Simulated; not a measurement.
Input of the run:

```
crystal:
  lattice:
    - [-2.0041491337, 2.0041491337, 6.5667172236]
    - [2.0041491337, -2.0041491337, 6.5667172236]
    - [2.0041491337, 2.0041491337, -6.5667172236]
  atoms:
    - { symbol: Ba, position: [0.8646686162, 0.8646686162, 0.0] }
    - { symbol: Bi, position: [0.1668735588, 0.1668735588, 0.0] }
    - { symbol: Cl, position: [0.4887895386, 0.4887895386, 0.0] }
    - { symbol: O, position: [0.7398336432, 0.2398336432, 0.5] }
    - { symbol: O, position: [0.2398336432, 0.7398336432, 0.5] }
kpoints:
  mp_grid: { grid: [6, 6, 6] }
  band_path:
    path:
      - [0.0, 0.0, 0.0]
      - [0.0, 0.0, 0.5]
      - [0.25, 0.25, 0.25]
      - [0.0, 0.5, 0.0]
      - [0.5, 0.5, -0.5]
      - [0.2732864588, 0.7267135412, -0.2732864588]
      - [-0.2732864588, 0.2732864588, 0.2732864588]
      - [-0.0465729175, 0.0465729175, 0.5]
      - [0.5, 0.5, -0.0465729175]
      - [0.239583, 0.239583, 0.260417]
    npoints: 1
hamiltonian:
  xc: hse06
scf:
  occupations: { method: fixed }
  n_extra_bands: 5
output:
  forces: true
  stress: true
  eigenvalues: true
```

Launched with:
```bash
dft run input.yaml --threads 4 --pin off --max-ram 4608MiB --backend cpu --events-out ev --progress --plain --runs-dir out
```

What will the density of states look like?

There is a gap; over the k points computed it is 2.99 eV (indirect; the smallest direct gap is 3.66 eV). The upper group of valence states starts about 4.2 eV under the valence-band top (which lies at −1.5 eV on this axis), with a gap beneath it; it holds about 18 electrons a cell.

The atoms aren't at rest in this cell (largest force 0.3 eV/Å), so the relaxed material can differ. Spin-orbit coupling is left out, which matters for Bi.

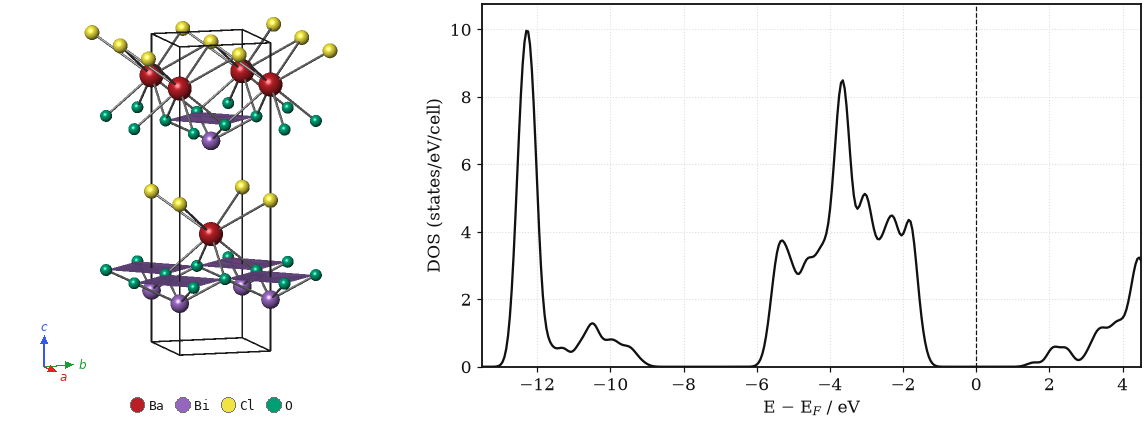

Density of states, beside the structure. Energies are counted from the Fermi level, put mid-gap where there is a gap. The curve is built from the levels of the k mesh with Gaussians 0.4 eV wide, which also blur the band edges.

Time and hardware: the HSE06 single point behind this (5 atoms in its input) took 5.4 min of wall time on 4 threads of Intel Xeon Platinum 8259CL (Skylake/Cascade Lake), with a peak memory of 3.4 GiB. The host was shared, so the time is rough. The program was a development build.
